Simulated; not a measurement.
Structure data:

```yaml
crystal:
  lattice:
    - [4.61059, 0.00000, 0.00000]
    - [0.00000, 4.61059, 0.00000]
    - [0.00000, 0.00000, 5.86100]
  atoms:
    - { symbol: In, position: [0.00000, 0.00000, 0.00000] }
    - { symbol: P, position: [0.50000, 0.00000, 0.25000] }
    - { symbol: In, position: [0.50000, 0.50000, 0.50000] }
    - { symbol: P, position: [0.00000, 0.50000, 0.75000] }
```

What does this file describe?

The stoichiometry is InP. The structure has I-4m2 (No. 119) symmetry and a body-centred tetragonal lattice. Counting shared atoms by their share gives 2 In, 2 P, or 4 atoms. The polyhedra are InP4 tetrahedra; they share corners. Each In atom has four P in a tetrahedral arrangement at 2.73 Å around it. About every P there are four In in a tetrahedral arrangement at 2.73 Å. The bonds build a three-dimensional framework.

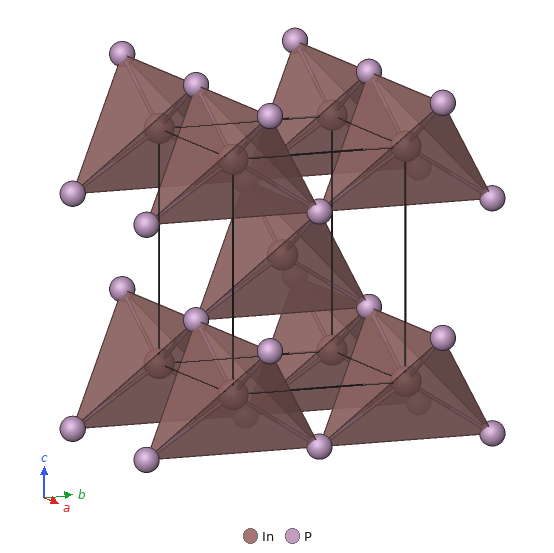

This polyhedral model is shown slightly off an axis. Atoms at the boundary of the conventional unit cell (the box) are drawn once for each face, edge or corner they touch. Some neighbours outside the box are added.

Provenance: a structure as deposited in the Crystallography Open Database. The cell was then strained or its atoms displaced on purpose. It went into a calculation with the program.

At this level of theory the run's own cell isn't at rest (stretched, at -8 GPa), so its distances can differ from those at equilibrium, the more so the softer the solid.

Cost: the r2SCAN single point behind this (2 atoms in its input) took 14 s on one thread of Arm Neoverse V1, with a peak memory of 0.51 GiB. Launch command: `dft run input.yaml --threads 1 --pin off --max-ram 2560MiB --backend cpu --events-out ev --progress --plain --runs-dir out`. The host was shared, so the time is rough. The program was a development build.
